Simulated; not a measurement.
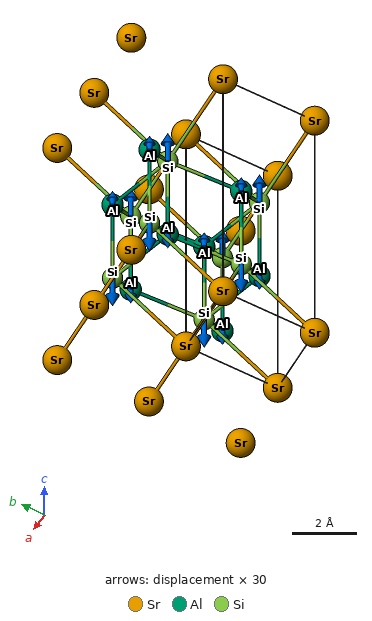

A relaxation of a crystal of SrAl₂Si₂ (set up in P-3m1). The starting structure is drawn; blue arrows show the displacements (the part carried along by the change of the cell is left out), 30 times their true length.

A ball-and-stick model of the cell of the calculation, repeated 2 × 2 × 1 with one cell outlined, seen from a free direction.

All numbers below come from DFT PBEsol, scalar-relativistic, plane waves, PAW. Settings: plane-wave cutoff 420 eV; k-point mesh 12 × 12 × 6; occupations gaussian; smearing width 0.1 eV; no spin polarisation; cell and atoms relaxed; force threshold 0.005 eV/Å; at most 80 steps.

Atoms of which element are displaced furthest, and by how much?

Answer. Silicon: up to 0.033 Å, against 0.016 Å for aluminium.

Describe the change and its energy.

Answer. After 3 accepted moves (4 points after the start) the energy has fallen by 16.4 meV per cell of the calculation. The largest force component goes from 0.18 to 0.0044 eV/Å. The pressure goes from −1.05 to −0.02 GPa. At 1 point the geometry stayed and the basis and grid were re-selected for the new cell (energy shift of 0.3 meV per cell of the calculation at most each time). The largest moves relative to the cell, 0.033 Å, are those of Si atoms. Largest moves by element: Si 0.033 Å, Al 0.016 Å. Sr stays in place. The drawn cell changes as follows: a = b 4.190 → 4.175 Å (−0.4 %), c 7.439 → 7.326 Å (−1.5 %); the volume changes by −2.2 %. Near-neighbour distances that change, for instance: Si–Sr 3.183 → 3.135 Å, Al–Si 2.574 → 2.584 Å, Al–Si 2.526 → 2.520 Å. The space group stays P-3m1 (No. 164). The run took 39 s on 2 threads of Arm Neoverse V1, on a shared host, peak memory 0.49 GiB.
